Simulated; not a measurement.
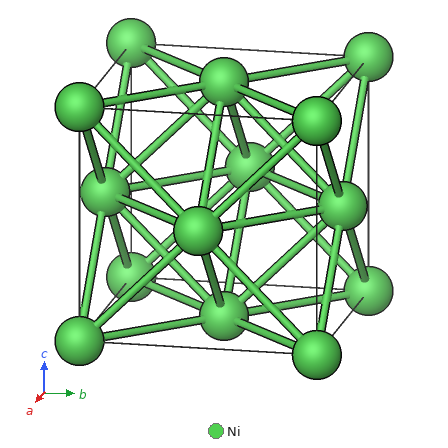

System: Ni, space group Fm-3m (No. 225). The picture shows the conventional cell.

The given structure:
```
CELL_PARAMETERS angstrom
0.00000 1.73160 1.73160
1.73160 0.00000 1.73160
1.73160 1.73160 0.00000
ATOMIC_POSITIONS crystal
Ni 0.00000 0.00000 0.00000
```

Input of one of the runs behind the figure:
```
crystal:
  lattice:
    - [0.0, 1.7195866958, 1.7195866958]
    - [1.7195866958, 0.0, 1.7195866958]
    - [1.7195866958, 1.7195866958, 0.0]
  atoms:
    - { symbol: Ni, position: [0.0, 0.0, 0.0], spin: 0.73 }
basis:
  ecutwfc: 420
kpoints:
  mp_grid: { grid: [20, 20, 20] }
hamiltonian:
  xc: pbesol
scf:
  occupations: { method: gaussian, width: 0.1 }
output:
  forces: true
  stress: true
  eigenvalues: true
  populations: true
magnetization:
  spin_polarized: true
relax:
  adjacent_minimum: "off"
  f_tol: 0.008
  max_steps: 50
  cell: { stress_tol: 0.08, p_target: 5.0 }
```

Launched with:
```bash
dft run input.yaml --threads 1 --pin off --max-ram 2560MiB --backend cpu --events-out ev --progress --plain --runs-dir out
```

Computed with an electronic-structure code: volume, enthalpy and cell of a crystal along a series of hydrostatic pressures at zero temperature, keeping its symmetry; changes are against the given cell; the k mesh follows the cell and the gap; plane waves with PAW datasets, Γ-centred k mesh. Level: PBEsol, collinear spin. The state reached is ferromagnetic.

- wave cutoff: 420 eV
- occupations: Gaussian
- k mesh at zero pressure: 20×20×20
- smearing width at zero pressure: 0.1 eV

The change of b equals the change of a; the change of c equals the change of a.

Describe the result: the volume change and change of a against applied pressure. The applied pressure takes the values −2, 0, 2, 5, 10, 20, 40 GPa.

The volume change falls from 0.88 % at applied pressure −2 GPa to −11.94 % at 40 GPa. The change of a falls from 0.29 % at applied pressure −2 GPa to −4.15 % at 40 GPa. The solid is metallic at every point.

```tsv
applied pressure (GPa)	volume change (%)	change of a (%)
-2	0.88	0.29
0	0.00	0.00
2	-0.85	-0.29
5	-2.06	-0.69
10	-3.85	-1.30
20	-6.99	-2.39
40	-11.94	-4.15
```

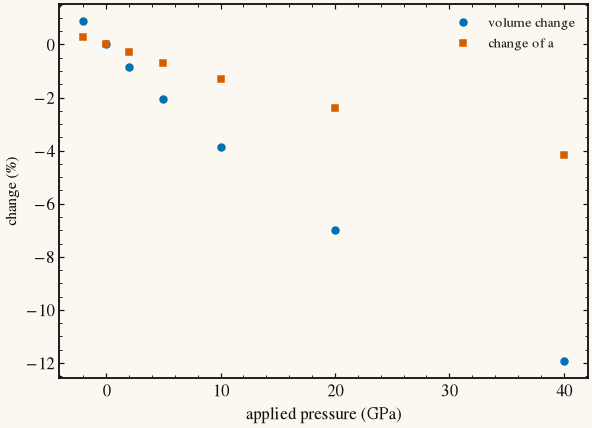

Timing: 6 of the runs behind this took 12 to 24 s of wall time each (median 22 s), on one thread of Arm Neoverse V2. The hosts were shared, and the program was a development build.
